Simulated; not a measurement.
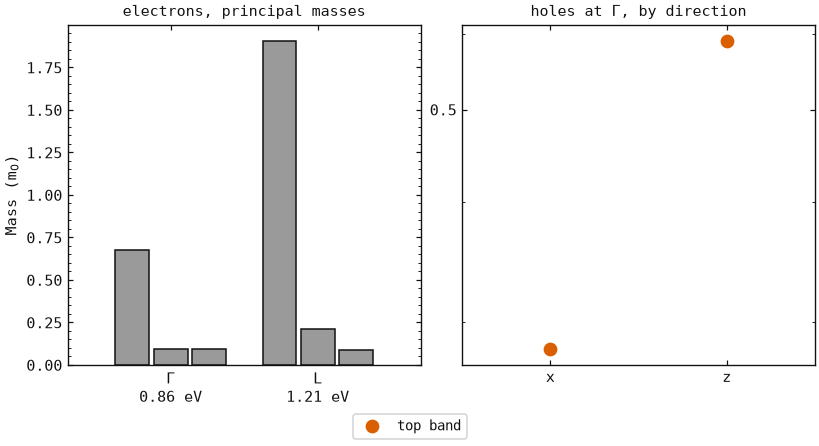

Effective masses at the band extrema of Bi2Te3, space group R-3m, 5 atoms in the primitive cell, in a cell relaxed beforehand (a = 4.419 Å, c = 32.257 Å (hexagonal axes)), in units of the free-electron mass, from finite differences of the levels. Left, the three principal masses of each conduction valley, with its energy above the valence top; right, the masses of the band at the valence top.

r2SCAN, built-in PAW set, no spin polarisation, no spin-orbit coupling, 6×6×6 k mesh, 500 eV cutoff, fixed occupations.

What are the masses of the lowest valley?

It lies at Γ, 0.86 eV above the valence top, with one mass of 0.674 and two of 0.0932. Its 1 equivalent valley gives a density-of-states mass N^(2/3) (m1 m2 m3)^(1/3) = 0.18.

How do the hole masses depend on direction?

Along x (in the plane) 0.281; along z (along c) 0.59.

Not shown: two further valence bands at Γ, 0.662 eV under the top.

```
valley  energy (eV)  valleys     m1      m2      m3
     Γ         0.86        1  0.674  0.0932  0.0932
     L         1.21        3    1.9   0.211  0.0882
```

Spin-orbit coupling is left out, which matters for Bi and Te. The PAW data sets were made with another functional. With spin-orbit coupling the bands at Γ invert, which makes this a topological insulator.

Timing: the run behind this (5 atoms in its input) took 46 s of wall time on 2 threads of Arm Neoverse V1, with a peak memory of 0.93 GiB. Launch command: `dft run input.yaml --threads 2 --pin off --max-ram 6144MiB --backend cpu --events-out ev --progress --plain --runs-dir out`. The host was shared, so the time is rough. The program was a development build.
